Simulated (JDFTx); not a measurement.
**Single-point calculation at one volume of an equation of state of AlP**

AlP (F-43m, 2 atoms in the cell), computed with Kohn-Sham DFT of a periodic cell, PBEsol, PseudoDojo-SR-PBEsol-0.4.1-standard, no spin polarisation (JDFTx 1.7.0 (patched build)).

The structure derives from an entry of the Crystallography Open Database. It belongs to a series of runs on one base structure; here: volume scaled by 0.94.

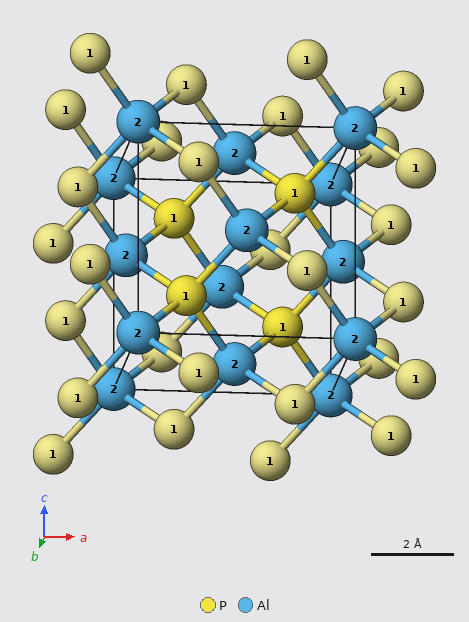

The input geometry (ball-and-stick view of the cell 4 times as large as that of the calculation, set on its symmetry axes, seen at an oblique angle; neighbours outside the cell are drawn fainter; atoms are numbered from 1 in the order of the input). An atom can appear more than once, as a periodic image. Near neighbours in the periodic cell (some may lie outside the picture): P has 4 Al at 2.31 Å; Al has 4 P at 2.31 Å.

## Key numbers

```csv
quantity,value
outcome,converged
space group (tolerance 0.01 Å),F-43m (216)
electrons treated,8
free energy,−238.1466 eV
gap on the k-point mesh,1.30 eV
pressure,7.21 GPa
largest force (length of the vector),under 0.001 eV/Å
hardware,"1 thread of Arm Neoverse V1, 24 GiB of memory available, shared host"
wall time,17 s
peak memory,0.07 GiB
```

## Notes

The cell is under a pressure of 7.2 GPa at this level, so it is not at its volume of zero pressure.

## Input file
```
lattice \
    0.0000000000     5.0453078558     5.0453078558 \
    5.0453078558     0.0000000000     5.0453078558 \
    5.0453078558     5.0453078558     0.0000000000
coords-type Lattice
ion P      0.7500000000     0.7500000000     0.7500000000 1
ion Al     0.0000000000     0.0000000000     0.0000000000 1

ion-species pseudo/P.upf
ion-species pseudo/Al.upf
elec-cutoff 22 176
elec-ex-corr gga-PBEsol
kpoint-folding 8 8 8
elec-smearing Fermi 0.0018374661
elec-n-bands 9
electronic-SCF nIterations 100 energyDiffThreshold 1e-09
electronic-minimize nIterations 30 energyDiffThreshold 1e-7
forces-output-coords Cartesian

dump-name run.$VAR
dump End Ecomponents EigStats BandEigs Kpoints Forces Stress
```

Run as:
```bash
jdftx -c 1 -i AlP.in -o AlP.out
```

## Output
```
*************** JDFTx 1.7.0 (patched build) ***************

Input parsed successfully to the following command list (including defaults):
[... the input with its defaults ...]

---------- Setting up symmetries ----------

Found 48 point-group symmetries of the bravais lattice
Found 24 space-group symmetries with basis
Applied RMS atom displacement 0 bohrs to make symmetries exact.

---------- Initializing the Grid ----------
R =
[            0      5.04531      5.04531  ]
[      5.04531            0      5.04531  ]
[      5.04531      5.04531            0  ]
unit cell volume = 256.858
G =
[  -0.622676   0.622676   0.622676  ]
[   0.622676  -0.622676   0.622676  ]
[   0.622676   0.622676  -0.622676  ]
Minimum fftbox size, Smin = [  44  44  44  ]
Chosen fftbox size, S = [  48  48  48  ]

---------- Initializing tighter grid for wavefunction operations ----------
R =
[            0      5.04531      5.04531  ]
[      5.04531            0      5.04531  ]
[      5.04531      5.04531            0  ]
unit cell volume = 256.858
G =
[  -0.622676   0.622676   0.622676  ]
[   0.622676  -0.622676   0.622676  ]
[   0.622676   0.622676  -0.622676  ]
Minimum fftbox size, Smin = [  32  32  32  ]
Chosen fftbox size, S = [  32  32  32  ]

---------- Exchange Correlation functional ----------
Initalized PBEsol GGA exchange.
Initalized PBEsol GGA correlation.

---------- Setting up pseudopotentials ----------
Width of ionic core gaussian charges (only for fluid interactions / plotting) set to 0

Reading pseudopotential file 'pseudo/P.upf':
  'P' pseudopotential, 'PBESOL' functional
  Generated using ONCVPSP code by D. R. Hamann
  5 valence electrons, 2 orbitals, 6 projectors, 1001 radial grid points, with lMax = 2
    3S    l: 0   occupation:  2.0   eigenvalue: -0.511448
    3P    l: 1   occupation:  3.0   eigenvalue: -0.201377
  Core radius for overlap checks: 1.66 bohrs.

Reading pseudopotential file 'pseudo/Al.upf':
  'Al' pseudopotential, 'PBESOL' functional
  Generated using ONCVPSP code by D. R. Hamann
  3 valence electrons, 2 orbitals, 6 projectors, 1001 radial grid points, with lMax = 2
    3S    l: 0   occupation:  2.0   eigenvalue: -0.283523
    3P    l: 1   occupation:  1.0   eigenvalue: -0.098840
  Core radius for overlap checks: 1.74 bohrs.

Initialized 2 species with 2 total atoms.

Folded 1 k-points by 8x8x8 to 512 k-points.

---------- Setting up k-points, bands, fillings ----------
Adding inversion symmetry to k-mesh for non-inversion-symmetric unit cell.
Reduced to 29 k-points under symmetry.
Computing the number of bands and number of electrons
Calculating initial fillings.
nElectrons:   8.000000   nBands: 9   nStates: 29

----- Setting up reduced wavefunction bases (one per k-point) -----
average nbasis = 1266.697 , ideal nbasis = 1265.963

---------- Setting up ewald sum ----------
Optimum gaussian width for ewald sums = 2.291492 bohr.
Real space sum over 1331 unit cells with max indices [  5  5  5  ]
Reciprocal space sum over 2197 terms with max indices [  6  6  6  ]

---------- Allocating electronic variables ----------
Initializing wave functions:  linear combination of atomic orbitals
Note: number of bands (9) exceeds available atomic orbitals (8)
P pseudo-atom occupations:   s ( 2 )  p ( 3 )
Al pseudo-atom occupations:   s ( 2 )  p ( 1 )
	FillingsUpdate:  mu: +0.287768753  nElectrons: 8.000000
LCAOMinimize: Iter:   0  F: -8.6816743686399374  |grad|_K:  4.344e-03  alpha:  1.000e+00
	FillingsUpdate:  mu: +0.276331054  nElectrons: 8.000000
LCAOMinimize: Iter:   1  F: -8.6937818014111805  |grad|_K:  8.930e-05  alpha:  5.223e-01  linmin: -5.822e-01  cgtest:  9.183e-01
LCAOMinimize: Encountered beta<0, resetting CG.
	FillingsUpdate:  mu: +0.276150168  nElectrons: 8.000000
LCAOMinimize: Iter:   2  F: -8.6937869100542056  |grad|_K:  1.177e-05  alpha:  5.455e-01  linmin:  3.966e-03  cgtest: -7.697e-03
	FillingsUpdate:  mu: +0.276144055  nElectrons: 8.000000
LCAOMinimize: Iter:   3  F: -8.6937870603764704  |grad|_K:  3.674e-07  alpha:  9.257e-01  linmin:  1.215e-02  cgtest:  2.007e-02
	FillingsUpdate:  mu: +0.276144218  nElectrons: 8.000000
LCAOMinimize: Iter:   4  F: -8.6937870605211049  |grad|_K:  7.927e-08  alpha:  9.121e-01  linmin: -3.074e-04  cgtest:  2.000e-03
LCAOMinimize: Converged (|Delta F|<1.000000e-06 for 2 iters).

-------- Electronic minimization -----------
Will mix electronic density at each iteration.
	FillingsUpdate:  mu: +0.276144218  nElectrons: 8.000000
	FillingsUpdate:  mu: +0.228801065  nElectrons: 8.000000
SCF: Cycle:  0   F: -8.749882899307428   dF: -5.610e-02   |Residual|: 5.728e-02   |deigs|: 1.396e-01
	FillingsUpdate:  mu: +0.228574453  nElectrons: 8.000000
SCF: Cycle:  1   F: -8.751391138078404   dF: -1.508e-03   |Residual|: 3.233e-02   |deigs|: 1.069e-02
	FillingsUpdate:  mu: +0.230716643  nElectrons: 8.000000
SCF: Cycle:  2   F: -8.751707225607984   dF: -3.161e-04   |Residual|: 4.506e-03   |deigs|: 3.250e-03
	FillingsUpdate:  mu: +0.230941889  nElectrons: 8.000000
SCF: Cycle:  3   F: -8.751723053853292   dF: -1.583e-05   |Residual|: 2.060e-03   |deigs|: 1.103e-03
	FillingsUpdate:  mu: +0.231325661  nElectrons: 8.000000
SCF: Cycle:  4   F: -8.751725342758816   dF: -2.289e-06   |Residual|: 6.247e-04   |deigs|: 4.216e-04
	FillingsUpdate:  mu: +0.231348585  nElectrons: 8.000000
SCF: Cycle:  5   F: -8.751725671916057   dF: -3.292e-07   |Residual|: 1.097e-04   |deigs|: 1.717e-04
	FillingsUpdate:  mu: +0.231353746  nElectrons: 8.000000
SCF: Cycle:  6   F: -8.751725773229975   dF: -1.013e-07   |Residual|: 4.116e-05   |deigs|: 1.201e-04
	FillingsUpdate:  mu: +0.231350920  nElectrons: 8.000000
SCF: Cycle:  7   F: -8.751725811812221   dF: -3.858e-08   |Residual|: 1.418e-05   |deigs|: 1.133e-04
	FillingsUpdate:  mu: +0.231353244  nElectrons: 8.000000
SCF: Cycle:  8   F: -8.751725827180191   dF: -1.537e-08   |Residual|: 3.771e-06   |deigs|: 1.008e-04
	FillingsUpdate:  mu: +0.231353021  nElectrons: 8.000000
SCF: Cycle:  9   F: -8.751725831755966   dF: -4.576e-09   |Residual|: 2.471e-06   |deigs|: 7.680e-05
	FillingsUpdate:  mu: +0.231353289  nElectrons: 8.000000
SCF: Cycle: 10   F: -8.751725834206210   dF: -2.450e-09   |Residual|: 6.170e-07   |deigs|: 1.373e-04
	FillingsUpdate:  mu: +0.231353329  nElectrons: 8.000000
SCF: Cycle: 11   F: -8.751725834709566   dF: -5.034e-10   |Residual|: 2.676e-07   |deigs|: 8.557e-05
	FillingsUpdate:  mu: +0.231353282  nElectrons: 8.000000
SCF: Cycle: 12   F: -8.751725835045614   dF: -3.360e-10   |Residual|: 3.405e-07   |deigs|: 1.060e-04
SCF: Converged (|Delta E|<1.000000e-09 for 2 iters).

Setting wave functions to eigenvectors of Hamiltonian

# Stress tensor in Cartesian coordinates [Eh/a0^3]:
[ -0.000244925            0            0  ]
[            0 -0.000244925            0  ]
[            0            0 -0.000244925  ]

# Ionic positions in lattice coordinates:
ion P   0.750000000000000   0.750000000000000   0.750000000000000 1
ion Al   0.000000000000000   0.000000000000000   0.000000000000000 1

# Forces in Cartesian coordinates:
force P   0.000000000000000   0.000000000000000   0.000000000000000 1
force Al  -0.000000000000000   0.000000000000000  -0.000000000000000 1

# Energy components:
   Eewald =       -8.9163731314159858
       EH =        0.8637938888014310
     Eloc =       -3.0353736212161184
      Enl =        1.5060261876632732
      Exc =       -3.1632947689038806
 Exc_core =        0.5294193465946514
       KE =        3.4640762651693917
-------------------------------------
     Etot =       -8.7517258333072370
       TS =        0.0000000017383766
-------------------------------------
        F =       -8.7517258350456135

IonicMinimize: Iter:   0  F: -8.751725835045614  |grad|_K:  3.214e-36
IonicMinimize: Converged (|grad|_K<1.000000e-04).

#--- Lowdin population analysis ---
# oxidation-state P -0.315
# oxidation-state Al +0.374

Dumping 'run.eigStats' ...
	eMin: -0.231257 at state 0 ( [ +0.000000 +0.000000 +0.000000 ] spin 0 )
	HOMO: +0.207190 at state 0 ( [ +0.000000 +0.000000 +0.000000 ] spin 0 )
	mu  : +0.231353
	LUMO: +0.254851 at state 20 ( [ +0.000000 +0.500000 +0.500000 ] spin 0 )
	eMax: +0.673210 at state 20 ( [ +0.000000 +0.500000 +0.500000 ] spin 0 )
	HOMO-LUMO gap: +0.047661
	Optical gap  : +0.131013 at state 20 ( [ +0.000000 +0.500000 +0.500000 ] spin 0 )
Done!
```

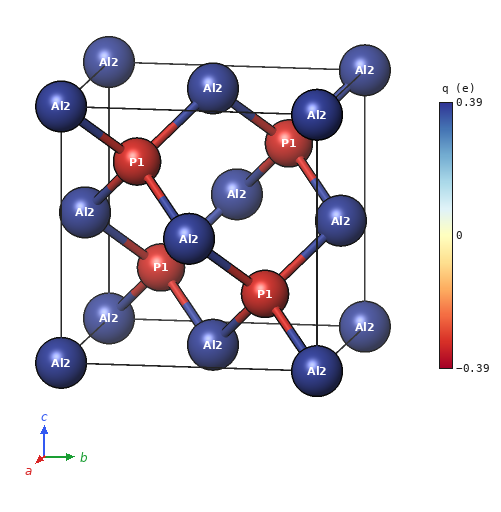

Löwdin charges, as the colour of each atom (ball-and-stick view of the cell 4 times as large as that of the calculation, set on its symmetry axes, seen slightly off an axis; atoms are numbered from 1 in the order of the input). By element: P −0.32 and Al +0.37 e.
